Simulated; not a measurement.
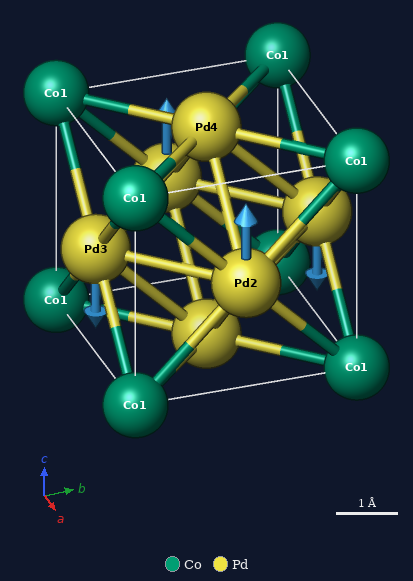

One vibrational mode of solid CoPd3 at the zone centre. The blue arrows give the relative displacements of the atoms. Style: ball-and-stick. Shown: the cell of the calculation, from a free direction.

The calculation used DFT PBE, scalar-relativistic, plane waves, PAW.

Input file:
```yaml
crystal:
  lattice:
    - [3.8658501086, 0.0, 0.0]
    - [0.0, 3.8658501086, 0.0]
    - [0.0, 0.0, 3.8658501086]
  atoms:
    - { symbol: Co, position: [0.0, 0.0, 0.0], spin: 2.31 }
    - { symbol: Pd, position: [0.0, 0.5, 0.5], spin: 0.38 }
    - { symbol: Pd, position: [0.5, 0.0, 0.5], spin: 0.38 }
    - { symbol: Pd, position: [0.5, 0.5, 0.0], spin: 0.38 }
basis:
  ecutwfc: 420
kpoints:
  mp_grid: { grid: [12, 12, 12] }
hamiltonian:
  xc: pbe
scf:
  occupations: { method: gaussian, width: 0.2 }
output:
  eigenvalues: true
  populations: true
magnetization:
  spin_polarized: true
phonons:
  method: dfpt
  eigenvectors: true
```

Launched with:
```bash
dft run input.yaml --threads 1 --pin off --max-ram 2560MiB --backend cpu --events-out ev --progress --plain --runs-dir out
```

The frequencies depend somewhat on the k-mesh and the smearing.

What mode is this, and where does it lie in the spectrum?

Answer. This is the T₂u mode (triply degenerate; one member of the set is drawn) at 4.00 THz, the lowest optical level, silent by symmetry (neither infrared- nor Raman-active). The Co atoms stay at rest; all motion is along c; atoms of one kind move against one another, with no net shift of their sublattice.

Run time: the PBE phonon run behind this took 40 min on one thread of Arm Neoverse N1, with a peak memory of 2 GiB. The host was shared with other jobs. The program was a development build.
